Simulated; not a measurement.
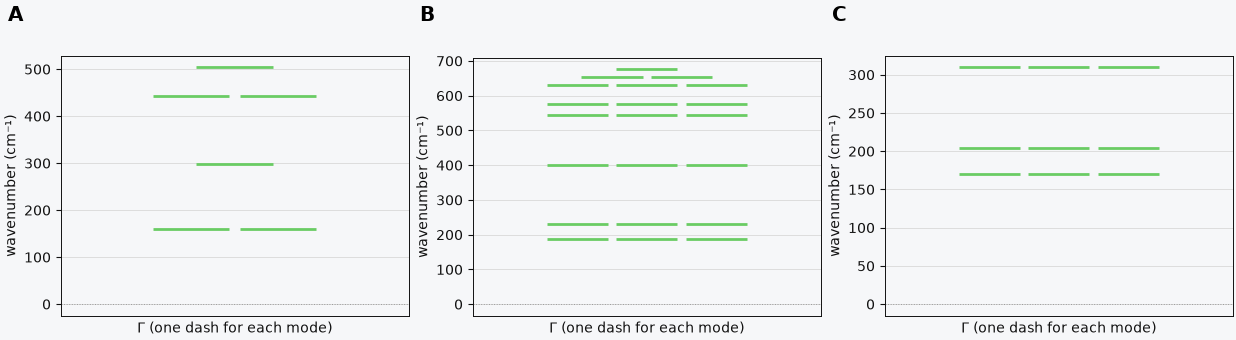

Each panel shows the zone-centre optical phonon frequencies (the three acoustic modes are left out) for one of these solids: AlCu₃, Fm-3m (No. 225), 11.8 Å³/atom; AlGa₃N₄, P-43m (No. 215), 11.4 Å³/atom; Ti₂O, P-3m1 (No. 164), 11.9 Å³/atom.

How it was computed, with an electronic-structure code: harmonic phonon frequencies at the zone centre with atoms at rest in the given cell, without the long-range term of polar modes, the three translations left out, imaginary frequencies are negative; plane waves with PAW datasets, Γ-centred k mesh. Level: PBEsol, no spin polarisation.

Q: Which panel belongs to which solid?

A: A is Ti₂O (modes from 159.4 to 503.6 cm⁻¹); B is AlGa₃N₄ (modes from 188.0 to 675.3 cm⁻¹); C is AlCu₃ (modes from 170.5 to 309.5 cm⁻¹).

For AlCu₃, limits of the calculation: metal sensitive to the k mesh.

For AlGa₃N₄, limits of the calculation: response not fully shown to be converged on the k mesh.

For Ti₂O, limits of the calculation: metal sensitive to the k mesh; no spin polarisation, a magnetic state may lie lower.

Timing: 3 timed runs behind this (PBEsol phonon) took 98 s to 5.6 min of wall time each, on 1 to 2 threads of AMD EPYC 7R43 (Zen 3) or Intel Xeon 6975P-C (Granite Rapids). The hosts were shared, so the times are rough. The program was a development build.
